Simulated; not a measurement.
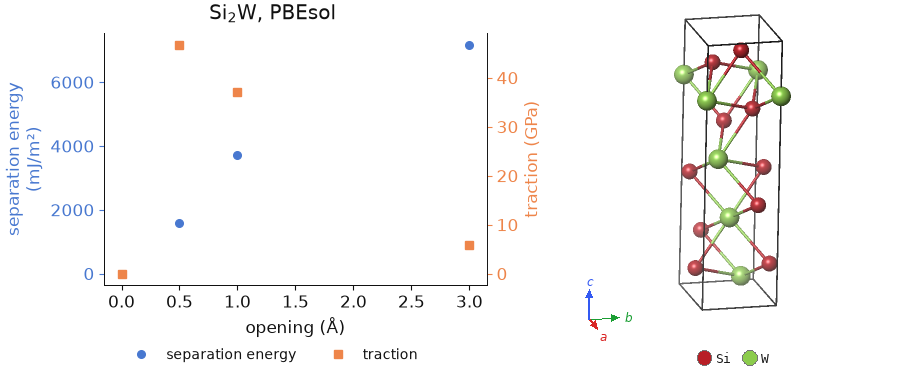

The plot gives the computed separation energy and traction against opening for Si₂W, space group I4/mmm (No. 139). The cell is drawn beside the plot.

The given structure:
```yaml
crystal:
  lattice:
    - [-1.60125, 1.60125, -3.90787]
    - [-3.20250, 0.00000, 0.00000]
    - [-1.60125, 11.20875, 3.90787]
  atoms:
    - { symbol: Si, position: [0.41463, 0.25087, 0.87542] }
    - { symbol: Si, position: [0.66463, 0.00087, 0.12542] }
    - { symbol: Si, position: [0.91463, 0.75087, 0.37542] }
    - { symbol: Si, position: [0.16463, 0.50087, 0.62542] }
    - { symbol: Si, position: [0.83537, 0.49913, 0.95818] }
    - { symbol: Si, position: [0.08537, 0.24913, 0.20818] }
    - { symbol: Si, position: [0.33537, 0.99913, 0.45818] }
    - { symbol: Si, position: [0.58537, 0.74913, 0.70818] }
    - { symbol: W, position: [0.00000, 0.00000, 0.79180] }
    - { symbol: W, position: [0.25000, 0.75000, 0.04180] }
    - { symbol: W, position: [0.50000, 0.50000, 0.29180] }
    - { symbol: W, position: [0.75000, 0.25000, 0.54180] }
```

How it was computed, with an electronic-structure code: rigid opening of a crystal across a plane by lengthening cell vector c along the normal, one cut a cell, unrelaxed, by plane-wave density functional theory with PAW datasets, free energies less that of the undisturbed cell; scalar-relativistic. Level: PBEsol, no spin polarisation.

wave cutoff 420 eV; k mesh 11×16×4; occupations Gaussian; smearing width 0.15 eV; k shift (0, 0, 0) (mesh steps); start relaxed; height of the cut 0 (fraction of cell vector c).

What does the separation energy do across the range?

Answer. It rises from 0.0 mJ/m² at opening 0.0 Å to 7177.6 mJ/m² at 3.0 Å.

What does the traction do across the range?

Answer. It goes from 0.01 GPa at opening 0.0 Å to 5.91 GPa at 3.0 Å, not monotonically, with a high of 46.76 GPa at 0.5 Å.

Time and hardware: 4 of the runs behind this (PBEsol single point; inputs of 12 atoms) took 86 s to 3.2 min of wall time each, on 2 threads of Arm Neoverse V2. Launch command: `dft run input.yaml --threads 2 --pin off --max-ram 5120MiB --backend cpu --events-out ev --progress --plain --runs-dir out`. The hosts were shared, so the times are rough. The program was a development build.
